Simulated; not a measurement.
## Geometry relaxation of ZnSe (part 1 of 2)

System: ZnSe (slab, 8 atoms in the cell).
Method: DFT PBE, scalar-relativistic, plane waves, PAW, no spin polarisation.

The structure derives from an entry of the Crystallography Open Database. The input holds or restrains some coordinates. It belongs to a series of runs on one base structure; here: clean surface, atoms relaxed. Figures and captions count atoms from 1; the log counts them from 0 in places.

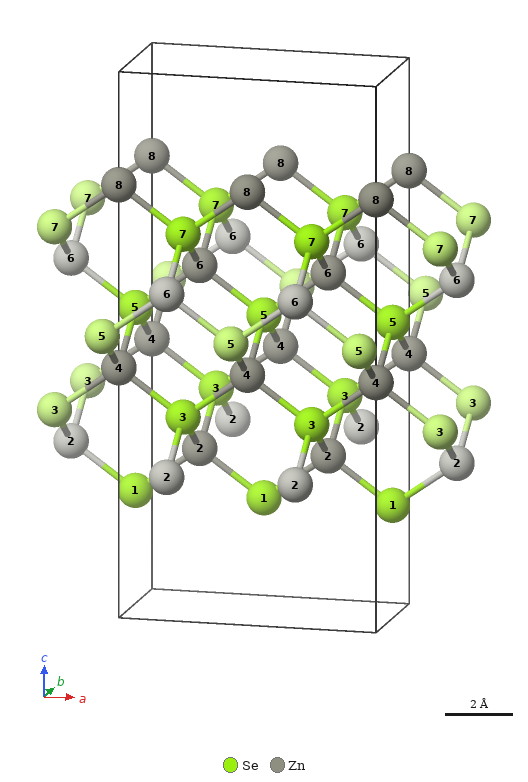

*The starting structure (ball-and-stick view of the 2 × 1 repeat of the cell, with the vacuum cut short, seen slightly off an axis; neighbours outside the cell are drawn fainter; atoms are numbered from 1 in the order of the input). An atom can appear more than once, as a periodic image.*

Near neighbours in the periodic cell (some may lie outside the picture): Se has 2 Zn at 2.45 Å; Zn has 4 Se at 2.45 Å; Se has 4 Zn at 2.45 Å; Zn has 2 Se at 2.45 Å.

## Input
```yaml
crystal:
  lattice:
    - [4.00759839, 0.0, 0.0]
    - [0.0, 4.00759839, 0.0]
    - [0.0, 0.0, 26.9182999273]
  atoms:
    - { symbol: Se, position: [0.0, 0.5, 0.3157703132] }
    - { symbol: Zn, position: [0.5, 0.5, 0.3684073696] }
    - { symbol: Se, position: [0.5, 0.0, 0.4210444155] }
    - { symbol: Zn, position: [0.0, 0.0, 0.4736814718] }
    - { symbol: Se, position: [0.0, 0.5, 0.5263185282] }
    - { symbol: Zn, position: [0.5, 0.5, 0.5789555845] }
    - { symbol: Se, position: [0.5, 0.0, 0.6315926304] }
    - { symbol: Zn, position: [0.0, 0.0, 0.6842296868] }
basis:
  ecutwfc: 420.0
  fft_grid_basis: typed
kpoints:
  mp_grid: { grid: [7, 7, 1] }
hamiltonian:
  xc: pbe
  pseudopotentials: { kind: paw }
scf:
  occupations: { method: gaussian, width: 0.05 }
output:
  forces: true
  eigenvalues: true
efield:
  axis: 3
  dipole_correction: true
  ramp_width: 0.04
relax:
  adjacent_minimum: "off"
  f_tol: 0.04
  max_steps: 40
  constraints: [{ sites: [0, 1, 2, 3] }]
```

Run as:
```bash
dft run input.yaml --threads 2 --pin off --max-ram 4423MiB --backend cpu --events-out ev --progress --plain --runs-dir out
```

## Output
```
Engine: dft, x86_64-unknown-linux-gnu
Pseudopotentials: kind: paw
Pseudopotential: Se, paw, valence charge 16, recommended cutoff 420 eV (normal), Se.paw
Pseudopotential: Zn, paw, valence charge 12, recommended cutoff 420 eV (normal), Zn.paw
Functional definition: PBE
  parameter kappa = 0.804
  parameter beta = 0.06672455060314922
  exchange = pbe_x(kappa = kappa, mu = beta*pi^2/3)
  correlation = pbe_c(beta = beta)
Crystal: 8 atoms, lattice volume = 432.331 Å³
Basis set: ecut = 420 eV, 8425 PW (Γ), exchange–correlation on 54×54×360 points (8 copies of the dense FFT grid, shifted against one another)
Bands: 68, of which v1, the nominal top of the filled ones, is band 56 counted from 1 (55 counted from 0)
Symmetry: 4 space group operations
Space group: Pmm2 (ITA 25), of the structure as read, at distance tolerance 7.6e-5 Å
k-points: 16 of 49
Non-local potential: Se, projectors of the file, l = 0: 2, l = 1: 2, l = 2: 3, l = 3: 1
Non-local potential: Zn, projectors of the file, l = 0: 2, l = 1: 2, l = 2: 3, l = 3: 1
PAW form: soft (Blöchl's): semilocal exchange-correlation on the pseudo side does not see the compensation charge
PAW one-centre angular grid: Se, 590 points (default); XC on 64 Gauss nodes
PAW one-centre angular grid: Zn, 590 points (default); XC on 64 Gauss nodes
Initial density: superposition of atomic densities (neutral atoms: chi_scale 0, normalization atom), corrected by the library's trained network
Initial wavefunctions: pseudopotential atomic-orbital guess
Functional: x = pbe(κ = 0.804, μ = 0.2195149727645171), c = pbe(β = 0.06672455060314922)
SCF iter   1: F=—  HF=-35154.884912 eV  |F-HF|=—  |Δ(HF+E_count)|=         —  Δρ=2.16e-3  dr2=3.69e-2  ethr=1.77e-3  p=0.216 e·Å  D=9.05e-2 V/Å  ΔV_dip=-2.44 eV  dr2_dipole=5.48e-3  V_vac-E_F(+/−)=4.08/6.52 eV  ⟨swp⟩=8.9  Hψ=4895  notcnv=0  defer=44
efield: sawtooth ramp at fractional position 0.9800 (placed from the atoms, in the widest stretch of the axis that holds none; the zero of the levels goes with the place), width 0.0400; the density the first Hamiltonian is built on has a dipole p = 0.216 e·Å; the dipole correction subtracts the counter field D = 9.05e-2 V/Å, which shifts the + side's vacuum level by -2.44 eV against the − side's; the planar-averaged density in the ramp window peaks in size at 9.2e-6 e/Å³
preconditioner: auto → LDOS  [metal: Δε(μ)=0.017 eV  Ē_g=10.312 eV  σ=0.050 eV  W_gap=0.19  n_scr=70 (ndim 8)  ℏωp=15.2 eV  f_vac=0.538  D(μ)=2.57/eV (n_scr^D=8)  β→1.0]
SCF iter   2: F=—  HF=-35154.880481 eV  |F-HF|=—  |Δ(HF+E_count)|=   4.43e-3  Δρ=1.25e-3  dr2=1.68e-2  ethr=3.30e-5  p=0.219 e·Å  D=9.17e-2 V/Å  ΔV_dip=-2.47 eV  dr2_dipole=4.82e-3  V_vac-E_F(+/−)=4.09/6.56 eV  ⟨swp⟩=2.1  Hψ=1894  notcnv=0  defer=91
SCF iter   3: F=—  HF=-35154.878292 eV  |F-HF|=—  |Δ(HF+E_count)|=   2.19e-3  Δρ=5.02e-4  dr2=1.19e-3  ethr=1.50e-5  p=0.218 e·Å  D=9.14e-2 V/Å  ΔV_dip=-2.46 eV  dr2_dipole=5.13e-5  V_vac-E_F(+/−)=4.12/6.58 eV  ⟨swp⟩=2.0  Hψ=1613  notcnv=0  defer=91
SCF iter   4: F=—  HF=-35154.878266 eV  |F-HF|=—  |Δ(HF+E_count)|=   2.54e-5  Δρ=4.42e-4  dr2=6.34e-4  ethr=1.07e-6  p=0.217 e·Å  D=9.09e-2 V/Å  ΔV_dip=-2.45 eV  dr2_dipole=3.22e-9  V_vac-E_F(+/−)=4.13/6.58 eV  ⟨swp⟩=2.0  Hψ=1606  notcnv=0  defer=91
SCF iter   5: F=—  HF=-35154.878018 eV  |F-HF|=—  |Δ(HF+E_count)|=   2.48e-4  Δρ=1.40e-4  dr2=1.22e-4  ethr=5.66e-7  p=0.216 e·Å  D=9.05e-2 V/Å  ΔV_dip=-2.44 eV  dr2_dipole=1.76e-7  V_vac-E_F(+/−)=4.14/6.58 eV  ⟨swp⟩=2.0  Hψ=1661  notcnv=0  defer=91
SCF iter   6: F=-35154.877960 eV  HF=-35154.877996 eV  |F-HF|=3.61e-5  |Δ(HF+E_count)|=   2.24e-5  Δρ=6.97e-5  dr2=3.47e-5  ethr=3.57e-8  p=0.215 e·Å  D=9.01e-2 V/Å  ΔV_dip=-2.43 eV  dr2_dipole=7.14e-8  V_vac-E_F(+/−)=4.16/6.58 eV  ⟨swp⟩=14.9  Hψ=6316  notcnv=0
SCF 1 converged in 6 iterations: F = -35154.877960 eV  dr2 = 3.47e-5
  greatest PAW one-centre occupation: 1.000 electrons in one spin orbital (limit 2), on the Se atom at site 0 (counted from 0), in its partial waves of l = 2
relax step   1: F+E_penalty+E_count = -35154.87795982 eV  Δ(F+E_penalty+E_count) = +0.000e0 eV  max|allowed force component| = 4.979e-1 eV/Å  Δτ_max = 0.0000 Å  (6 SCF iters, dr2 threshold 4.00e-5 eV, accepted)
Initial density: handed on by an earlier stage of this run
Initial wavefunctions: those handed on with the density
iter 1 solved again at ethr=6.77e-5 eV; its pass at ethr=3.10e-3 eV (dr2=7.58e-2 eV) is discarded
SCF iter   1: F=—  HF=-35154.935871 eV  |F-HF|=—  |Δ(HF+E_count)|=         —  Δρ=3.01e-3  dr2=7.73e-2  ethr=6.77e-5  p=0.215 e·Å  D=9.01e-2 V/Å  ΔV_dip=-2.43 eV  dr2_dipole=2.21e-2  V_vac-E_F(+/−)=4.18/6.60 eV  ⟨swp⟩=1.4  Hψ=4044  notcnv=0  defer=92
efield: sawtooth ramp at fractional position 0.9800 (handed on by an earlier solve), width 0.0400; the density the first Hamiltonian is built on has a dipole p = 0.215 e·Å; the dipole correction subtracts the counter field D = 9.01e-2 V/Å, which shifts the + side's vacuum level by -2.43 eV against the − side's; the planar-averaged density in the ramp window peaks in size at 5.3e-6 e/Å³
preconditioner: auto → LDOS  [insulator: Δε(μ)=0.106 eV  Ē_g=10.264 eV  σ=0.050 eV  W_gap=0.57  n_scr=70 (ndim 8)  ℏωp=15.2 eV  f_vac=0.532  D(μ)=2.92/eV (n_scr^D=8)  ε∞_Penn≈3.2  β→1.0]
SCF iter   2: F=—  HF=-35154.933388 eV  |F-HF|=—  |Δ(HF+E_count)|=   2.48e-3  Δρ=1.36e-3  dr2=7.36e-2  ethr=6.77e-5  p=0.212 e·Å  D=8.88e-2 V/Å  ΔV_dip=-2.39 eV  dr2_dipole=4.07e-2  V_vac-E_F(+/−)=4.17/6.56 eV  ⟨swp⟩=2.0  Hψ=1670  notcnv=0  defer=92
SCF iter   3: F=—  HF=-35154.929064 eV  |F-HF|=—  |Δ(HF+E_count)|=   4.32e-3  Δρ=6.28e-4  dr2=2.46e-3  ethr=6.57e-5  p=0.213 e·Å  D=8.92e-2 V/Å  ΔV_dip=-2.40 eV  dr2_dipole=9.18e-4  V_vac-E_F(+/−)=4.18/6.58 eV  ⟨swp⟩=2.0  Hψ=1871  notcnv=0  defer=89
SCF iter   4: F=—  HF=-35154.929446 eV  |F-HF|=—  |Δ(HF+E_count)|=   3.83e-4  Δρ=6.78e-4  dr2=3.00e-3  ethr=2.20e-6  p=0.213 e·Å  D=8.93e-2 V/Å  ΔV_dip=-2.40 eV  dr2_dipole=9.45e-4  V_vac-E_F(+/−)=4.18/6.58 eV  ⟨swp⟩=2.0  Hψ=1579  notcnv=0  defer=89
SCF iter   5: F=—  HF=-35154.928730 eV  |F-HF|=—  |Δ(HF+E_count)|=   7.16e-4  Δρ=1.70e-4  dr2=5.05e-4  ethr=2.20e-6  p=0.213 e·Å  D=8.92e-2 V/Å  ΔV_dip=-2.40 eV  dr2_dipole=2.48e-4  V_vac-E_F(+/−)=4.18/6.58 eV  ⟨swp⟩=2.0  Hψ=1483  notcnv=0  defer=89
SCF iter   6: F=—  HF=-35154.928680 eV  |F-HF|=—  |Δ(HF+E_count)|=   5.04e-5  Δρ=6.16e-5  dr2=9.52e-5  ethr=4.51e-7  p=0.213 e·Å  D=8.93e-2 V/Å  ΔV_dip=-2.40 eV  dr2_dipole=4.36e-5  V_vac-E_F(+/−)=4.18/6.58 eV  ⟨swp⟩=2.0  Hψ=1576  notcnv=0  defer=89
SCF iter   7: F=—  HF=-35154.928671 eV  |F-HF|=—  |Δ(HF+E_count)|=   8.78e-6  Δρ=4.13e-5  dr2=1.60e-5  ethr=8.50e-8  p=0.214 e·Å  D=8.94e-2 V/Å  ΔV_dip=-2.41 eV  dr2_dipole=6.68e-7  V_vac-E_F(+/−)=4.18/6.58 eV  ⟨swp⟩=2.0  Hψ=1479  notcnv=0  defer=89
SCF iter   8: F=-35154.928664 eV  HF=-35154.928669 eV  |F-HF|=5.27e-6  |Δ(HF+E_count)|=   1.34e-6  Δρ=1.99e-5  dr2=4.68e-6  ethr=1.38e-8  p=0.214 e·Å  D=8.94e-2 V/Å  ΔV_dip=-2.41 eV  dr2_dipole=7.37e-7  V_vac-E_F(+/−)=4.18/6.58 eV  ⟨swp⟩=12.5  Hψ=4848  notcnv=0
SCF 2 converged in 8 iterations: F = -35154.928664 eV  dr2 = 4.68e-6
relax step   2: F+E_penalty+E_count = -35154.92866421 eV  Δ(F+E_penalty+E_count) = -5.070e-2 eV  max|allowed force component| = 2.376e-1 eV/Å  Δτ_max = 0.1735 Å  (8 SCF iters, dr2 threshold 1.55e-5 eV, accepted)
SCF iter   1: F=—  HF=-35154.939439 eV  |F-HF|=—  |Δ(HF+E_count)|=         —  Δρ=1.32e-3  dr2=9.77e-3  ethr=1.07e-4  p=0.214 e·Å  D=8.94e-2 V/Å  ΔV_dip=-2.41 eV  dr2_dipole=8.48e-5  V_vac-E_F(+/−)=4.17/6.57 eV  ⟨swp⟩=4.5  Hψ=2598  notcnv=0  defer=89
efield: sawtooth ramp at fractional position 0.9800 (handed on by an earlier solve), width 0.0400; the density the first Hamiltonian is built on has a dipole p = 0.214 e·Å; the dipole correction subtracts the counter field D = 8.94e-2 V/Å, which shifts the + side's vacuum level by -2.41 eV against the − side's; the planar-averaged density in the ramp window peaks in size at 8.3e-6 e/Å³
preconditioner: auto → LDOS  [insulator: Δε(μ)=0.071 eV  Ē_g=10.236 eV  σ=0.050 eV  W_gap=0.64  n_scr=70 (ndim 8)  ℏωp=15.2 eV  f_vac=0.530  D(μ)=2.60/eV (n_scr^D=8)  ε∞_Penn≈3.2  β→1.0]
SCF iter   2: F=—  HF=-35154.938581 eV  |F-HF|=—  |Δ(HF+E_count)|=   8.58e-4  Δρ=5.81e-4  dr2=6.01e-3  ethr=8.72e-6  p=0.215 e·Å  D=9.02e-2 V/Å  ΔV_dip=-2.43 eV  dr2_dipole=1.92e-3  V_vac-E_F(+/−)=4.15/6.58 eV  ⟨swp⟩=2.0  Hψ=1938  notcnv=0  defer=89
SCF iter   3: F=—  HF=-35154.937876 eV  |F-HF|=—  |Δ(HF+E_count)|=   7.05e-4  Δρ=2.71e-4  dr2=3.16e-4  ethr=5.36e-6  p=0.215 e·Å  D=9.01e-2 V/Å  ΔV_dip=-2.43 eV  dr2_dipole=9.30e-6  V_vac-E_F(+/−)=4.15/6.58 eV  ⟨swp⟩=2.0  Hψ=1605  notcnv=0  defer=89
SCF iter   4: F=—  HF=-35154.937911 eV  |F-HF|=—  |Δ(HF+E_count)|=   3.59e-5  Δρ=1.91e-4  dr2=1.13e-4  ethr=2.82e-7  p=0.215 e·Å  D=9.01e-2 V/Å  ΔV_dip=-2.43 eV  dr2_dipole=6.46e-6  V_vac-E_F(+/−)=4.15/6.58 eV  ⟨swp⟩=2.0  Hψ=1574  notcnv=0  defer=89
SCF iter   5: F=—  HF=-35154.937866 eV  |F-HF|=—  |Δ(HF+E_count)|=   4.57e-5  Δρ=5.00e-5  dr2=2.50e-5  ethr=1.01e-7  p=0.215 e·Å  D=9.01e-2 V/Å  ΔV_dip=-2.43 eV  dr2_dipole=3.93e-6  V_vac-E_F(+/−)=4.15/6.58 eV  ⟨swp⟩=2.0  Hψ=1445  notcnv=0  defer=89
SCF iter   6: F=—  HF=-35154.937862 eV  |F-HF|=—  |Δ(HF+E_count)|=   3.68e-6  Δρ=1.90e-5  dr2=7.30e-6  ethr=2.23e-8  p=0.215 e·Å  D=9.01e-2 V/Å  ΔV_dip=-2.43 eV  dr2_dipole=2.61e-6  V_vac-E_F(+/−)=4.15/6.58 eV  ⟨swp⟩=2.0  Hψ=1420  notcnv=0  defer=89
SCF iter   7: F=-35154.937861 eV  HF=-35154.937862 eV  |F-HF|=8.33e-7  |Δ(HF+E_count)|=   3.62e-7  Δρ=7.38e-6  dr2=1.02e-6  ethr=3.15e-9  p=0.215 e·Å  D=9.01e-2 V/Å  ΔV_dip=-2.43 eV  dr2_dipole=1.42e-7  V_vac-E_F(+/−)=4.15/6.58 eV  ⟨swp⟩=11.9  Hψ=4745  notcnv=0
SCF 3 converged in 7 iterations: F = -35154.937861 eV  dr2 = 1.02e-6
relax step   3: F+E_penalty+E_count = -35154.93786086 eV  Δ(F+E_penalty+E_count) = -9.197e-3 eV  max|allowed force component| = 5.083e-2 eV/Å  Δτ_max = 0.0676 Å  (7 SCF iters, dr2 threshold 3.53e-6 eV, accepted)
SCF iter   1: F=—  HF=-35154.938155 eV  |F-HF|=—  |Δ(HF+E_count)|=         —  Δρ=1.89e-4  dr2=2.60e-3  ethr=5.73e-7  p=0.215 e·Å  D=9.01e-2 V/Å  ΔV_dip=-2.43 eV  dr2_dipole=1.51e-3  V_vac-E_F(+/−)=4.14/6.57 eV  ⟨swp⟩=2.6  Hψ=2081  notcnv=0  defer=89
efield: sawtooth ramp at fractional position 0.9800 (handed on by an earlier solve), width 0.0400; the density the first Hamiltonian is built on has a dipole p = 0.215 e·Å; the dipole correction subtracts the counter field D = 9.01e-2 V/Å, which shifts the + side's vacuum level by -2.43 eV against the − side's; the planar-averaged density in the ramp window peaks in size at 7.9e-6 e/Å³
preconditioner: auto → LDOS  [insulator: Δε(μ)=0.080 eV  Ē_g=10.236 eV  σ=0.050 eV  W_gap=0.70  n_scr=70 (ndim 8)  ℏωp=15.2 eV  f_vac=0.530  D(μ)=2.56/eV (n_scr^D=8)  ε∞_Penn≈3.2  β→1.0]
SCF iter   2: F=—  HF=-35154.938092 eV  |F-HF|=—  |Δ(HF+E_count)|=   6.27e-5  Δρ=1.17e-4  dr2=5.69e-4  ethr=5.73e-7  p=0.217 e·Å  D=9.07e-2 V/Å  ΔV_dip=-2.44 eV  dr2_dipole=3.69e-4  V_vac-E_F(+/−)=4.14/6.58 eV  ⟨swp⟩=2.0  Hψ=1378  notcnv=0  defer=89
SCF iter   3: F=—  HF=-35154.938075 eV  |F-HF|=—  |Δ(HF+E_count)|=   1.66e-5  Δρ=6.74e-5  dr2=1.80e-5  ethr=5.08e-7  p=0.216 e·Å  D=9.05e-2 V/Å  ΔV_dip=-2.44 eV  dr2_dipole=7.79e-8  V_vac-E_F(+/−)=4.14/6.58 eV  ⟨swp⟩=2.0  Hψ=1139  notcnv=0  defer=89
SCF iter   4: F=—  HF=-35154.938160 eV  |F-HF|=—  |Δ(HF+E_count)|=   8.43e-5  Δρ=2.07e-5  dr2=6.81e-6  ethr=1.61e-8  p=0.216 e·Å  D=9.05e-2 V/Å  ΔV_dip=-2.44 eV  dr2_dipole=2.14e-6  V_vac-E_F(+/−)=4.14/6.58 eV  ⟨swp⟩=2.0  Hψ=1531  notcnv=0  defer=89
SCF iter   5: F=—  HF=-35154.938159 eV  |F-HF|=—  |Δ(HF+E_count)|=   7.04e-7  Δρ=8.46e-6  dr2=1.93e-6  ethr=6.08e-9  p=0.216 e·Å  D=9.05e-2 V/Å  ΔV_dip=-2.44 eV  dr2_dipole=7.08e-7  V_vac-E_F(+/−)=4.14/6.58 eV  ⟨swp⟩=2.0  Hψ=1414  notcnv=0  defer=89
SCF iter   6: F=—  HF=-35154.938159 eV  |F-HF|=—  |Δ(HF+E_count)|=   1.94e-7  Δρ=3.74e-6  dr2=3.69e-7  ethr=1.73e-9  p=0.216 e·Å  D=9.04e-2 V/Å  ΔV_dip=-2.43 eV  dr2_dipole=1.22e-7  V_vac-E_F(+/−)=4.14/6.58 eV  ⟨swp⟩=2.0  Hψ=1126  notcnv=0  defer=89
SCF iter   7: F=-35154.938159 eV  HF=-35154.938159 eV  |F-HF|=1.34e-8  |Δ(HF+E_count)|=   4.49e-8  Δρ=1.95e-6  dr2=2.50e-8  ethr=8.93e-11  p=0.216 e·Å  D=9.04e-2 V/Å  ΔV_dip=-2.43 eV  dr2_dipole=6.91e-9  V_vac-E_F(+/−)=4.14/6.58 eV  ⟨swp⟩=11.7  Hψ=4890  notcnv=0
SCF 4 converged in 7 iterations: F = -35154.938159 eV  dr2 = 2.50e-8
relax step   4: F+E_penalty+E_count = -35154.93815871 eV  Δ(F+E_penalty+E_count) = -2.979e-4 eV  max|allowed force component| = 5.024e-3 eV/Å  Δτ_max = 0.0056 Å  (7 SCF iters, accepted)
```

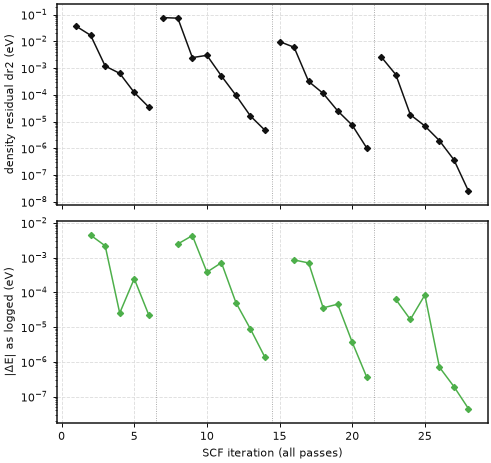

*Convergence of the self-consistent field: density residual dr2 and size of the energy change against the SCF iteration. The dotted lines part the SCF passes of the relaxation: geometry steps, rejected trials and re-solves on a re-selected basis.*

The passes take 6, 8, 7 and 7 iterations.

Cost: the PBE relaxation behind this (8 atoms in its input) needed 64 s of wall time on 2 threads of Intel Xeon 6975P-C (Granite Rapids), with a peak memory of 0.9 GiB. The host was shared, so the time is rough. The program was a development build.
